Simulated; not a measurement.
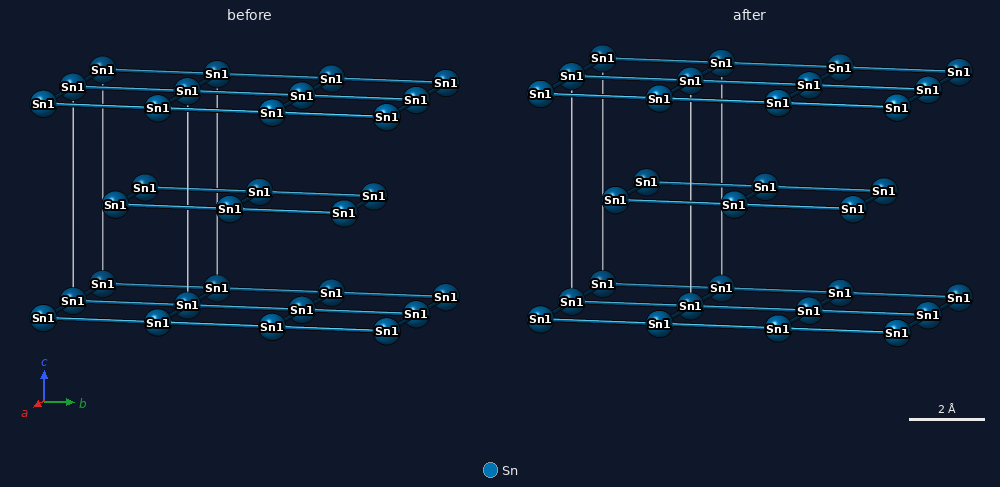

Left: a symmetric starting cell of Sn. Right: the same structure after one change, at the same scale. A ball-and-stick model of the conventional cell (2 times the calculation's cell), repeated 2 × 3 × 1 with one cell outlined, seen slightly off an axis. Lengths and directions refer to the drawn axes.

Computed with DFT PBE, scalar-relativistic, plane waves, PAW. Set-up: plane-wave cutoff 420 eV; k-point mesh 12 × 12 × 16; occupations gaussian; smearing width 0.1 eV; no spin polarisation.

Which change leads from the left to the right?

The cell is strained by +5.2 % along c, +4.0 % along [1 −1 0], +3.5 % along [1 1 0] (volume +13.3 %), the atoms keeping their fractional coordinates. No relaxation follows. The starting cell wasn't computed here and needn't be at equilibrium, so the pressure needn't be due to the change alone.

And its effect?

The pressure is −5.0 GPa (not all of it need come from the change, since the unchanged cell can be under pressure at this level too). The principal stresses (compression positive) are −6.3 GPa along c and −4.4 GPa across it. All forces vanish by symmetry. Near-neighbour distances before and after: Sn–Sn 3.181 → 3.299 Å. The space group (tolerance 0.01 Å) goes from I4/mmm (No. 139) to Fmmm (No. 69).

Run time: the PBE single point behind this took 20 s of wall time on one thread (processor not recorded). The program was a development build.
